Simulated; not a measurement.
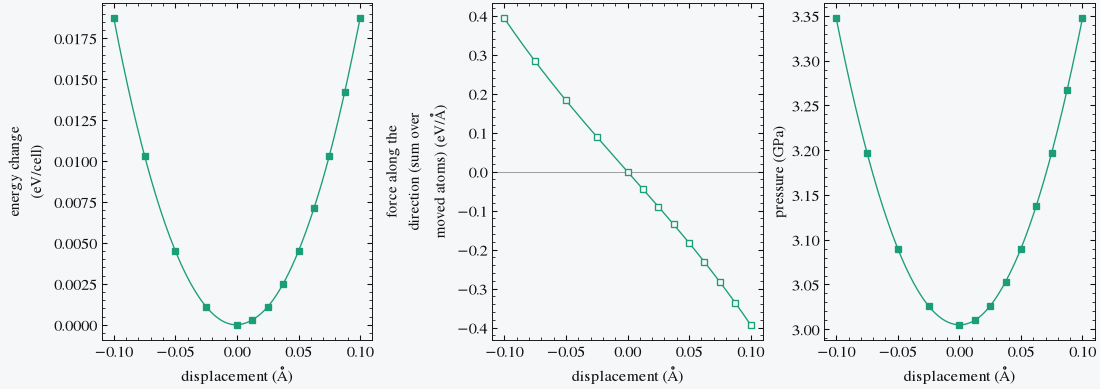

How it was computed, with an electronic-structure code: all atoms of one element of a crystal moved along a line, all else fixed, by plane-wave density functional theory with PAW datasets, free energies less that of the undisturbed cell, pressure positive in compression; scalar-relativistic. Level: PBE, no spin polarisation.

wave cutoff 420 eV; k mesh 12×12×6; occupations Gaussian; smearing width 0.05 eV; k shift (0, 0, 0) (mesh steps); start as given; moved element S; direction (0, 1, 0) (Cartesian unit vector).

Starting cell:
```yaml
crystal:
  lattice:
    - [3.63000, 0.00000, 0.00000]
    - [-1.81500, 3.14367, 0.00000]
    - [0.00000, 0.00000, 5.85000]
  atoms:
    - { symbol: Zr, position: [0.00000, 0.00000, 0.00000] }
    - { symbol: S, position: [0.33333, 0.66667, 0.24920] }
    - { symbol: S, position: [0.66667, 0.33333, 0.75080] }
```

Figure. Energy change, force along the direction (sum over moved atoms) and pressure against displacement for ZrS₂, space group P-3m1 (No. 164).

The points at displacement −0.075, −0.025, 0.05 and 0.1 follow from computed ones by symmetry.

The energy change is 0.0187 eV/cell at displacement −0.1000 Å and 0.0187 eV/cell at 0.1000 Å; the lowest computed point is at displacement 0.0000 Å (0.0000 eV/cell), in a single well. The force along the direction (sum over moved atoms) falls from 0.3928 eV/Å at displacement −0.1000 Å to −0.3928 eV/Å at 0.1000 Å, and changes sign near 0.000 Å. The pressure goes from 3.347 GPa at displacement −0.1000 Å to 3.347 GPa at 0.1000 Å, not monotonically, with a low of 3.005 GPa at 0.0000 Å. The harmonic force constant k (E = k x²/2 near the start) is 3.56 eV/Å².

Keep in mind: reference crystal is not relaxed.

Time and hardware: 9 of the runs behind this (PBE single point; inputs of 3 atoms) took 5.5 to 36 s of wall time each (median 27 s), on one thread of Arm Neoverse V1 or Intel Xeon Platinum 8259CL (Skylake/Cascade Lake). Launch command: `dft run input.yaml --threads 1 --pin off --max-ram 2560MiB --backend cpu --events-out ev --progress --plain --runs-dir out`. The hosts were shared, so the times are rough. The program was a development build.
